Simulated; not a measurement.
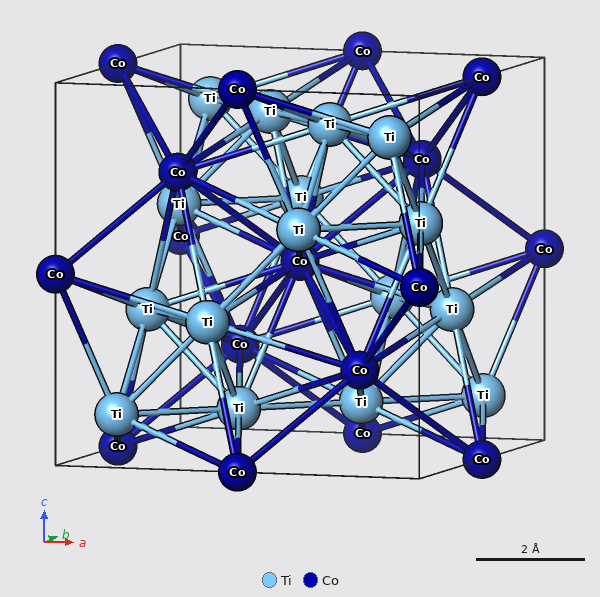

This is a crystal of Ti2Co (built on the Ti2Co-type type). A ball-and-stick model of the conventional cell (4 times the calculation's cell), seen slightly off an axis. Lengths and directions refer to the drawn axes.

Theory: DFT r2SCAN, scalar-relativistic, plane waves, PAW. (plane-wave cutoff 500 eV; k-point mesh 8 × 8 × 8; occupations gaussian; smearing width 0.05 eV; collinear spin)

Change: The cell is strained by −1.0 % along c and none across it (volume −1.0 %), the atoms keeping their fractional coordinates. No relaxation follows.

What is the effect?

The energy changes by less than 1 meV per atom. Pressure: 0.0 GPa before, 0.9 GPa after. The principal stresses (compression positive) are 1.3 GPa along c and 0.7 GPa across it. All forces vanish by symmetry. The absolute magnetisation per cell goes from 7.13 to 6.91 μB (net moment 0.61 and 0.80 μB). Near-neighbour distances before and after: Co–Ti 2.964 → 2.940 to 2.961 Å, Ti–Ti 2.527 → 2.515 to 2.528 Å, Co–Co 3.095 → 3.085 Å. The space group (tolerance 0.01 Å) goes from Fd-3m (No. 227) to I4_1/amd (No. 141).

Cost: of two timed runs behind this (r2SCAN single point; inputs of 6 atoms), the shorter took 35 s of wall time and the longer 71 s, on 4 threads of Arm Neoverse V1. The hosts were shared, so the times are rough. The program was a development build.
